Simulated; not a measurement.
# Run report: GdTiGe, single-point calculation (part 3 of 3)

Continued. System: GdTiGe (P4/nmm, 24 atoms in the cell). Method: DFT PBE, scalar-relativistic, plane waves, PAW, spin-polarised; cutoff 420 eV, 3×3×3 k-mesh, Gaussian smearing of 0.05 eV, collinear spins. The structure derives from an entry of the Crystallography Open Database. It belongs to a series of runs on one base structure; here: the perfect crystal in a cell of 24 atoms.

Geometry of the input (Å; fractional positions):
```
0.0000  8.1400  0.0000
-8.1400  0.0000  0.0000
4.0700  -4.0700  7.8081
Gd 0.3269  0.5769  0.6537
Gd 0.8269  0.5769  0.6537
Gd 0.3269  0.0769  0.6537
Gd 0.8269  0.0769  0.6537
Gd 0.4231  0.6731  0.3463
Gd 0.9231  0.6731  0.3463
Gd 0.4231  0.1731  0.3463
Gd 0.9231  0.1731  0.3463
Ti 0.5000  0.5000  0.0000
Ti 0.0000  0.5000  0.0000
Ti 0.5000  0.0000  0.0000
Ti 0.0000  0.0000  0.0000
Ti 0.7500  0.7500  0.0000
Ti 0.2500  0.7500  0.0000
Ti 0.7500  0.2500  0.0000
Ti 0.2500  0.2500  0.0000
Ge 0.6183  0.3683  0.2367
Ge 0.1183  0.3683  0.2367
Ge 0.6183  0.8683  0.2367
Ge 0.1183  0.8683  0.2367
Ge 0.6317  0.3817  0.7633
Ge 0.1317  0.3817  0.7633
Ge 0.6317  0.8817  0.7633
Ge 0.1317  0.8817  0.7633
```

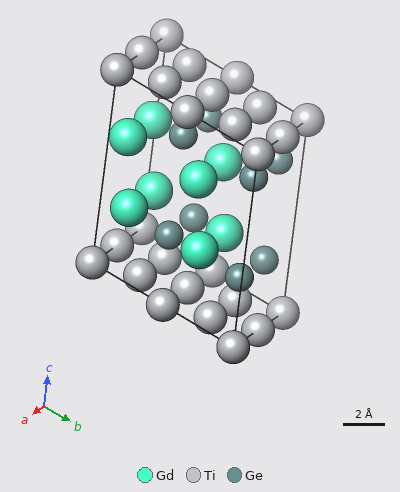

Fig. 1: The structure as given in the input (spheres-only view of the cell of the calculation, seen slightly off an axis). An atom can appear more than once, as a periodic image.

**File populations.tsv, continued**
```
12	Ti	0_3S	-	0.955785	0.955047
12	Ti	0_4S	-	0.309709	0.316829
12	Ti	1_3P	-	2.993781	2.994092
12	Ti	2_3D	-	1.192030	1.715022
13	Ti	0_3S	-	0.955785	0.955047
13	Ti	0_4S	-	0.309709	0.316829
13	Ti	1_3P	-	2.993781	2.994092
13	Ti	2_3D	-	1.192030	1.715022
14	Ti	0_3S	-	0.955785	0.955047
14	Ti	0_4S	-	0.309709	0.316829
14	Ti	1_3P	-	2.993781	2.994092
14	Ti	2_3D	-	1.192030	1.715022
15	Ti	0_3S	-	0.955785	0.955047
15	Ti	0_4S	-	0.309709	0.316829
15	Ti	1_3P	-	2.993781	2.994092
15	Ti	2_3D	-	1.192030	1.715022
16	Ge	0_4S	-	0.684836	0.694986
16	Ge	1_4P	-	1.616625	1.649979
16	Ge	2_3D	-	4.997847	4.997610
17	Ge	0_4S	-	0.684836	0.694986
17	Ge	1_4P	-	1.616625	1.649979
17	Ge	2_3D	-	4.997847	4.997610
18	Ge	0_4S	-	0.684836	0.694986
18	Ge	1_4P	-	1.616625	1.649979
18	Ge	2_3D	-	4.997847	4.997610
19	Ge	0_4S	-	0.684836	0.694986
19	Ge	1_4P	-	1.616625	1.649979
19	Ge	2_3D	-	4.997847	4.997610
20	Ge	0_4S	-	0.684836	0.694986
20	Ge	1_4P	-	1.616625	1.649979
20	Ge	2_3D	-	4.997847	4.997610
21	Ge	0_4S	-	0.684836	0.694986
21	Ge	1_4P	-	1.616625	1.649979
21	Ge	2_3D	-	4.997847	4.997610
22	Ge	0_4S	-	0.684836	0.694986
22	Ge	1_4P	-	1.616625	1.649979
22	Ge	2_3D	-	4.997847	4.997610
23	Ge	0_4S	-	0.684836	0.694986
23	Ge	1_4P	-	1.616625	1.649979
23	Ge	2_3D	-	4.997847	4.997610
```

**Results in brief**

```json
{"quantity": "outcome", "value": "converged"}
{"quantity": "space group (tolerance 0.01 Å)", "value": "P4/nmm (129)"}
{"quantity": "electrons treated", "value": "352"}
{"quantity": "free energy", "value": "−129031.5878 eV"}
{"quantity": "Fermi energy", "value": "12.807 eV"}
{"quantity": "gap on the k-point mesh", "value": "none (metallic)"}
{"quantity": "net moment of the cell", "value": "55.96 μB"}
{"quantity": "integrated absolute moment", "value": "64.99 μB"}
{"quantity": "pressure", "value": "−0.09 GPa"}
{"quantity": "largest force (length of the vector)", "value": "0.052 eV/Å"}
{"quantity": "hardware", "value": "8 threads of Arm Neoverse V1, 24 GiB of memory available, shared host"}
{"quantity": "wall time", "value": "43 s (CPU time 5.5 min)"}
{"quantity": "peak memory", "value": "4.6 GiB"}
```

**Notes**

The electronic state found may not be the lowest one.
